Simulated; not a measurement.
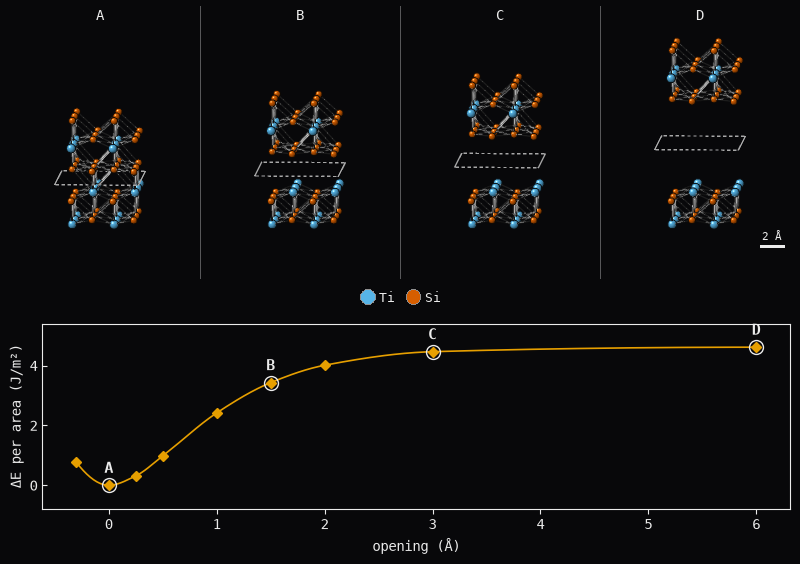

Energy scan for a crystal of TiSi$_{2}$ (Cmcm), in which the crystal is pulled apart rigidly along the normal of the (0 −1 0) plane of the conventional cell, at a cut between a plane of Ti below and one of Si above, 1.96 Å apart. One cut stands in each cell, which starts 13.3 Å high; nothing is relaxed, and the dashed outline marks the cut. The lettered frames are marked on the plot. Style: ball-and-stick. Shown: the layers on both sides of the cut, from the side, nearly along the cut plane.

Level of theory: DFT PBEsol, scalar-relativistic, plane waves, PAW. Set-up: plane-wave cutoff 420 eV; k-point mesh 13 × 13 × 4; occupations gaussian; smearing width 0.15 eV; no spin polarisation. Energies (free energies at the smearing named) are counted from the relaxed crystal.

**What does the scan show?**

At the widest opening, 6.00 Å, the energy has risen by 4.616 J/m², where the curve has levelled off: this is the ideal work of separation, the sum of the two unrelaxed surface energies of a slab 13.3 Å thick. The steepest rise lies between 0.50 Å and 1.00 Å, with a mean traction of about 29 GPa. Pressing the cut together by 0.30 Å costs 0.762 J/m².

The computed points:

| opening (Å) | ΔE per area (J/m²) |
| --- | --- |
| −0.30 | 0.762 |
| 0.00 | 0.000 |
| 0.25 | 0.315 |
| 0.50 | 0.985 |
| 1.00 | 2.420 |
| 1.50 | 3.431 |
| 2.00 | 4.012 |
| 3.00 | 4.466 |
| 6.00 | 4.616 |

Time and hardware: 9 of the runs behind this (PBEsol single point; inputs of 12 atoms) needed 32 s to 1.9 min of wall time each (median 55 s), on 2 threads of Arm Neoverse V2 or Intel Xeon at 2.8 GHz (Skylake/Cascade Lake). Launch command: `dft run input.yaml --threads 2 --pin off --max-ram 5120MiB --backend cpu --events-out ev --progress --plain --runs-dir out`. The hosts were shared with other jobs. The program was a development build.
